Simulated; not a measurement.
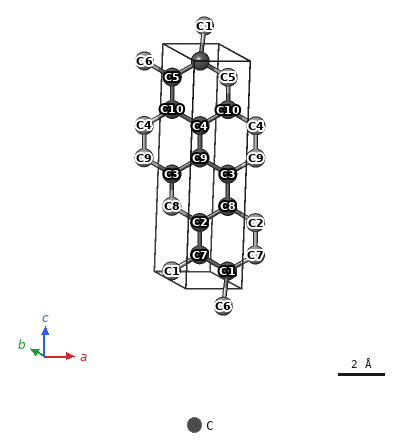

The structure (ball-and-stick view of the cell of the calculation, seen slightly off an axis; neighbours outside the cell are drawn fainter; atoms are numbered from 1 in the order of the input).

## C: a failed or faulty run and its cure

System: C (P-1, 10 atoms in the cell).
Method of the first run: DFT, scan0x, plane waves, PAW.

The structure derives from a Materials Project entry. Text and figures count atoms from 1; the logs count them from 0 in places.

**Input, the first run**
```yaml
crystal:
  lattice:
    - [-2.1294220588, -1.2294315772, 0.0088643343]
    - [1.3950280734, 0.0, -3.6324024213]
    - [4.8708391054, -8.8109263031, 3.0018864038]
  atoms:
    - { symbol: C, position: [0.8222021784, 0.1555174266, 0.0666694635] }
    - { symbol: C, position: [0.388868845, 0.3221840932, 0.2666694635] }
    - { symbol: C, position: [-0.0444644883, 0.4888507599, 0.4666694635] }
    - { symbol: C, position: [0.5222021783, 0.6555174266, 0.6666694635] }
    - { symbol: C, position: [0.088868845, 0.8221840932, 0.8666694635] }
    - { symbol: C, position: [0.611131155, -0.1221840932, 0.9333305365] }
    - { symbol: C, position: [0.3444644883, 0.2111492401, 0.1333305365] }
    - { symbol: C, position: [0.911131155, 0.3778159068, 0.3333305365] }
    - { symbol: C, position: [0.4777978216, 0.5444825735, 0.5333305365] }
    - { symbol: C, position: [0.0444644883, 0.7111492401, 0.7333305365] }
basis:
  ecutwfc: 420
kpoints:
  mp_grid: { grid: [11, 7, 3] }
hamiltonian:
  xc: scan0x
scf:
  occupations: { method: gaussian, width: 0.05 }
  max_iter: 75
output:
  forces: true
  eigenvalues: true
  stress: true
```

Command:
```bash
dft run input.yaml --threads 2 --pin off --max-ram 5120MiB --backend cpu --events-out ev --progress --plain --runs-dir out
```

Hardware: 2 threads of AMD EPYC (Zen 3), 32 GiB of memory available, shared host.

**Output (the first run)**
```
Error: YAML parse error: error: line 22 column 7: hamiltonian.xc: unknown variant `scan0x`, expected one of `lda`, `lda-pw`, `pw92`, `pbe`, `pbesol`, `rpbe`, `revpbe`, `blyp`, `pbe0`, `revpbe0`, `b3lyp`, `b3lyp5`, `hse06`, `wpbeh`, `hiss`, `lc_wpbe`, `cam_b3lyp`, `hf`, `r2scan`, `r2scanh`, `r2scan0`, `r2scan50`
  --> <input>:22:7
   |
20 |   mp_grid: { grid: [11, 7, 3] }
21 | hamiltonian:
22 |   xc: scan0x
   |       ^ hamiltonian.xc: unknown variant `scan0x`, expected one of `lda`, `lda-pw`, `pw92`, `pbe`, `pbesol`, `rpbe`, `revpbe`, `blyp`, `pbe0`, `revpbe0`, `b3lyp`, `b3lyp5`, `hse06`, `wpbeh`, `hiss`, `lc_wpbe`, `cam_b3lyp`, `hf`, `r2scan`, `r2scanh`, `r2scan0`, `r2scan50`
23 | scf:
24 |   occupations: { method: gaussian, width: 0.05 }
   |
```

**Diagnose this run and give a change of the input that cures it.**

This input holds a deliberate fault: an unknown functional (`hamiltonian.xc`). The program refused the input: “YAML parse error: error: line 22 column 7: hamiltonian.xc: unknown variant `scan0x`, expected one of `lda`, `lda-pw`, `pw92`, `pbe`, `pbesol`, `rpbe`, `revpbe`, `blyp`, `pbe0`, `revpbe0`, `b3lyp`, `b3lyp5`, `hse06`, `wpbeh`, `hiss`, `lc_wpbe`, `cam_b3lyp`, `hf`, `r2scan`, `r2scanh`, `r2scan0`, `r2scan50` …”

A run of the same system that converges differs from this input as follows (lines with − go, lines with + come):
```diff
-  xc: scan0x
+  xc: pbesol
-  max_iter: 75
```

**Output, shortened to warnings, some set-up lines, iterations and results (the second run)**
```
Basis set: ecut = 420 eV, 1857 PW (Γ), exchange–correlation on 36×54×144 points (8 copies of the dense FFT grid, shifted against one another)
Symmetry: 2 space group operations
k-points: 116 of 231
Initial density: superposition of atomic densities (neutral atoms: chi_scale 0, normalization atom), corrected by the library's trained network
[...]
SCF iter   1: F=—  HF=-2465.618921 eV  |F-HF|=—  |Δ(HF+E_count)|=         —  Δρ=4.69e-3  dr2=3.90e-2  ethr=1.77e-3  ⟨swp⟩=6.3  Hψ=16778  notcnv=0  defer=114
SCF iter   2: F=—  HF=-2465.614331 eV  |F-HF|=—  |Δ(HF+E_count)|=   4.59e-3  Δρ=2.38e-3  dr2=3.10e-3  ethr=9.76e-5  ⟨swp⟩=2.3  Hψ=5643  notcnv=0  defer=460
SCF iter   3: F=—  HF=-2465.614367 eV  |F-HF|=—  |Δ(HF+E_count)|=   3.56e-5  Δρ=1.14e-3  dr2=6.94e-4  ethr=7.74e-6  ⟨swp⟩=1.9  Hψ=4391  notcnv=0  defer=344
SCF iter   4: F=—  HF=-2465.614497 eV  |F-HF|=—  |Δ(HF+E_count)|=   1.30e-4  Δρ=1.23e-4  dr2=1.80e-5  ethr=1.74e-6  ⟨swp⟩=2.5  Hψ=5313  notcnv=0  defer=344
SCF iter   5: F=—  HF=-2465.614504 eV  |F-HF|=—  |Δ(HF+E_count)|=   6.90e-6  Δρ=4.74e-5  dr2=1.73e-6  ethr=4.51e-8  ⟨swp⟩=2.6  Hψ=5121  notcnv=0  defer=344
SCF iter   6: F=—  HF=-2465.614506 eV  |F-HF|=—  |Δ(HF+E_count)|=   1.66e-6  Δρ=1.03e-5  dr2=1.07e-7  ethr=4.33e-9  ⟨swp⟩=2.1  Hψ=5059  notcnv=0  defer=344
SCF iter   7: F=-2465.614506 eV  HF=-2465.614506 eV  |F-HF|=1.81e-9  |Δ(HF+E_count)|=   5.59e-8  Δρ=3.66e-6  dr2=1.40e-8  ethr=2.50e-10  ⟨swp⟩=10.4  Hψ=15674  notcnv=0
SCF 1 converged in 7 iterations: F = -2465.614506 eV  dr2 = 1.40e-8
SCF converged after 7 iterations
Free energy (F): -2465.614506 eV
Harris-Foulkes:  -2465.614506 eV  (|F-HF|=1.81e-9)
Internal energy: -2465.614493 eV  (E = F + TS)
E sigma→0 (E₀):  -2465.614500 eV
Entropy (-TS):   -0.000012 eV (-0.001 meV/atom)
Fermi energy:    6.175642 eV
--- Per-component energies (eV) ---
  E_band       = -116.026350
  E_kinetic    = 901.152955
  E_local      = -1675.831188  (includes V_loc(G=0)·N_el)
  E_nonlocal   = 272.962577
  E_hartree    = 521.531763
  E_xc         = -473.831775
  E_vxc        = -588.778035  (∫ρ·V_xc dr)
  E_paw        = -954.068137  (= ΣΔE_a)
  E_vpaw       = -68.595570  (= ΣTr[D̂ρ^β])
  E_aug_tail   = 0.000082  (compensation charges beyond the density's cutoff)
  E_ewald      = -1057.741777
  E_core_change = 0.211005  (= ΣΔE_core)
  E_smearing   = -0.000012  (= −TS)
  E_closure    = 0.000000  (closes the sum)
  Σ components = -2465.614506   (vs F -2465.614506, Δ=0.00e0)
--- Forces (eV/Å), atoms counted from 1 ---
  atom   1  C      0.17452938     3.54462919     3.45433958
  atom   2  C      0.26118942    -0.07413111    -0.45779303
  atom   3  C      0.03514893    -0.02045241     0.05236005
  atom   4  C      0.04451785    -0.04335655    -0.02188638
  atom   5  C      0.53585490    -0.57644053     0.27427630
  atom   6  C     -0.17452938    -3.54462919    -3.45433958
  atom   7  C     -0.53585490     0.57644053    -0.27427630
  atom   8  C     -0.04451785     0.04335655     0.02188638
  atom   9  C     -0.03514893     0.02045241    -0.05236005
  atom  10  C     -0.26118942     0.07413111     0.45779303
  max |Σ_I F_I| component: 3.33e-16 eV/Å
--- Stress (GPa, compression-positive) ---
        2.141496       0.980397       0.216689
        0.980398     -12.960480      -4.509631
        0.216689      -4.509631      -2.320603
  P = ⅓ Tr σ = -4.3799 GPa (-43.799 kbar)
```

**The two runs side by side**

| quantity | the first run | the second run |
| --- | --- | --- |
| outcome | refused | converged |
| free energy per atom (eV) | – | −246.5615 |
| gap on the mesh (eV) | – | 0.20 |
| pressure (GPa) | – | −4.38 |
| volume per atom (Å³) | – | 9.49 |
| largest force (eV/Å) | – | 4.953 |
| SCF iterations | – | 7 |
| irreducible k-points | – | 116 |
| plane waves at Γ | – | 1857 |
